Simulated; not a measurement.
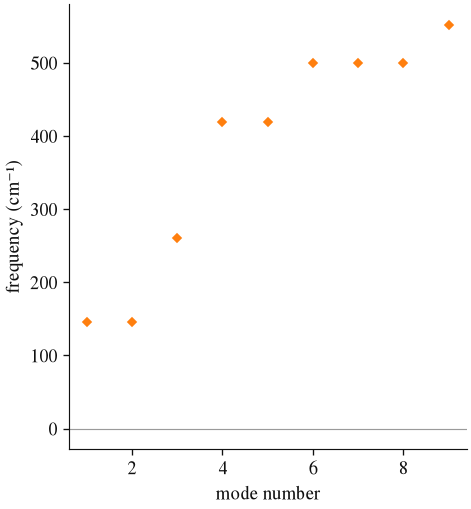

Plotted: zone-centre optical phonon frequencies (the three acoustic modes are left out) for TaN, space group P6_3/mmc (No. 194).

Starting cell:
```xyz
4
Lattice="2.8980 0.0000 0.0000 -1.4490 2.5097 0.0000 0.0000 0.0000 5.8749" Properties=species:S:1:pos:R:3 pbc="T T T"
Ta    0.0000    0.0000    0.0000
Ta    0.0000    0.0000    2.9375
N     0.0000    1.6732    1.4687
N     1.4490    0.8366    4.4062
```

How it was computed, with an electronic-structure code: harmonic phonon frequencies at the zone centre with atoms at rest in the given cell, without the long-range term of polar modes, the three translations left out, imaginary frequencies are negative; plane waves with PAW datasets, Γ-centred k mesh. Level: PBE, no spin polarisation.

- wave cutoff: 420 eV
- k mesh: 18×18×8
- occupations: Fermi–Dirac
- smearing width: 0.15 eV
- pressure: 7 GPa
- phonon method: linear response

This calculation gives: highest mode 552.1 cm⁻¹ and lowest optical mode 145.3 cm⁻¹.

Now the cell is compressed by 2.9 % in volume, to 10.38 Å³/atom, with shape and atoms relaxed (pressure 18 GPa against 7). How do these quantities change?

The highest mode rises from 552.1 to 592.8 cm⁻¹ (+7.4 %) and the lowest optical mode rises from 145.3 to 153.0 cm⁻¹ (+5.3 %). The shift of the highest mode amounts to a Grüneisen parameter of 2.44.

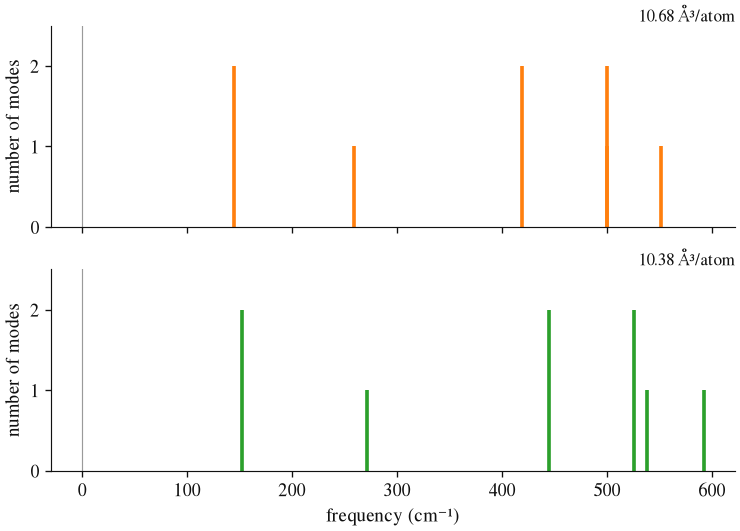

The two results together.

For both, limits of the calculation: metal sensitive to the k mesh.

Time and hardware: of two timed runs behind this (PBE phonon), the shorter needed 5.5 min of wall time and the longer 6 min, on one thread of Intel Xeon Platinum 8259CL (Skylake/Cascade Lake). Launch command: `dft run input.yaml --threads 1 --pin off --max-ram 3072MiB --backend cpu --events-out ev --progress --plain --runs-dir out`. The hosts were shared, so the times are rough. The program was a development build.
